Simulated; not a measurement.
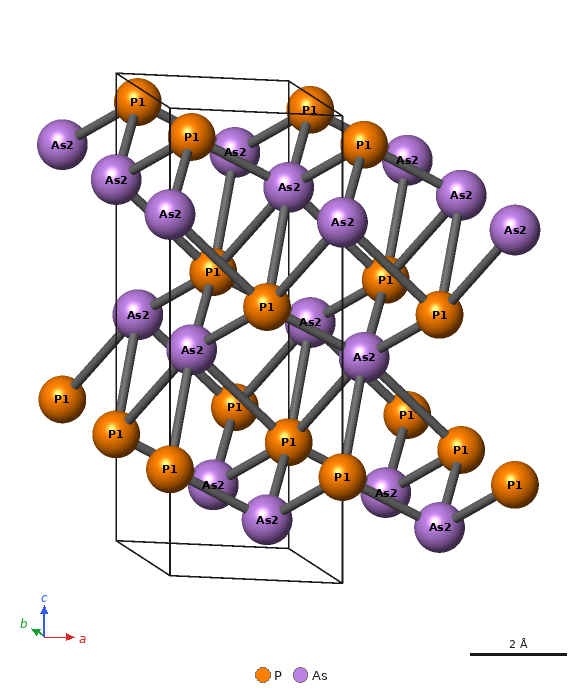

Reference structure: solid AsP (set up in R3m) in its unrelaxed database cell. The picture is a ball-and-stick view of the conventional cell (3 times the calculation's cell), repeated 2 × 2 × 1 with one cell outlined, seen slightly off an axis. Lengths and directions refer to the drawn axes.

Method: DFT PBE, scalar-relativistic, plane waves, PAW. Settings: plane-wave cutoff 420 eV; k-point mesh 15 × 15 × 15; occupations gaussian; smearing width 0.1 eV; no spin polarisation.

The variant: The cell is strained by +8.0 % along c and +2.0 % across it (volume +12.2 %) and atoms are displaced by 0.16 Å relative to the cell: As2 0.16 Å along −c, P1 0.16 Å along +c. No relaxation follows.

> Predict the response.

Among the bonded contacts that change: As–P 2.449 → 2.716 Å, As–P 2.998 → 2.921 Å. The space group stays R3m (No. 160). It costs 305 meV per atom. Pressure: −0.3 GPa before, −11.4 GPa after. The principal stresses (compression positive) are −17.7 GPa along c and −8.3 GPa across it. The largest forces, 1.5 eV/Å, act on P1 and As2; on P1 it points along −c. The forces point straight back along the displacements (cosine −1.00).

The changed structure in the same view:

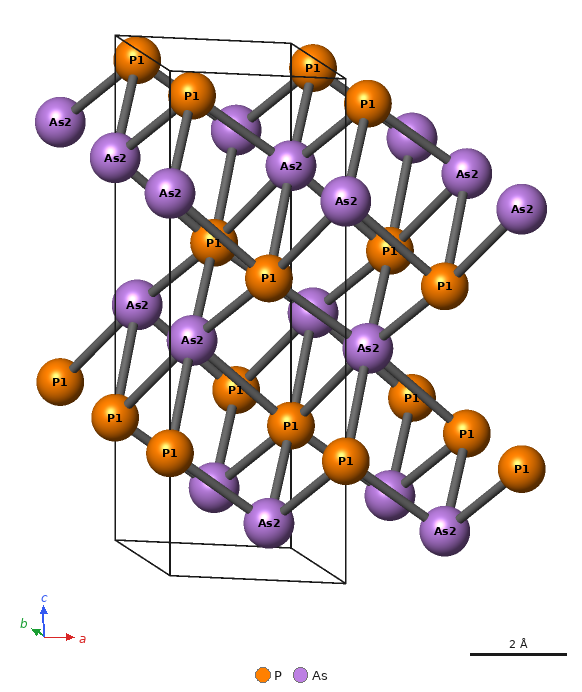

Time and hardware: of two timed runs behind this (PBE single point; inputs of 2 atoms), the shorter took 22 s of wall time and the longer 25 s, on one thread (processor not recorded). The program was a development build.
